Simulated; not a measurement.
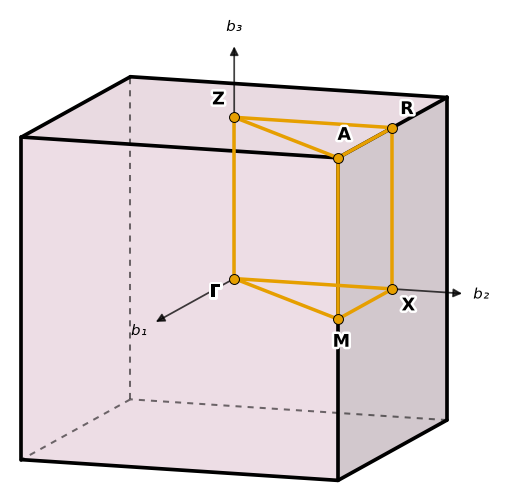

Crystal: FeBiO3, the end point of a relaxation with DFT, PAW plane waves, r2scan. The figure shows the first Brillouin zone with its special points and a band path. The drawing is computed from the coordinates (standard cell, symmetry found to 0.002 Å).

Labels and path follow the convention of Hinuma et al. (2017), as computed by seekpath; the arrows show the directions of the reciprocal primitive vectors b₁, b₂, b₃.

Question: Name the Bravais lattice of the crystal.

Answer: A primitive tetragonal lattice (tP; extended symbol tP1). The zone is a parallelepiped in its combinatorial type: 6 faces (6 with 4 edges), 12 edges, 8 vertices.

Question: Write the standard path through the labelled points.

Answer: Γ–X–M–Γ–Z–R–A–Z | X–R | M–A

Cost: the run behind this (10 atoms in its input) took 4.9 min on 2 threads (processor not recorded). The program was a development build.
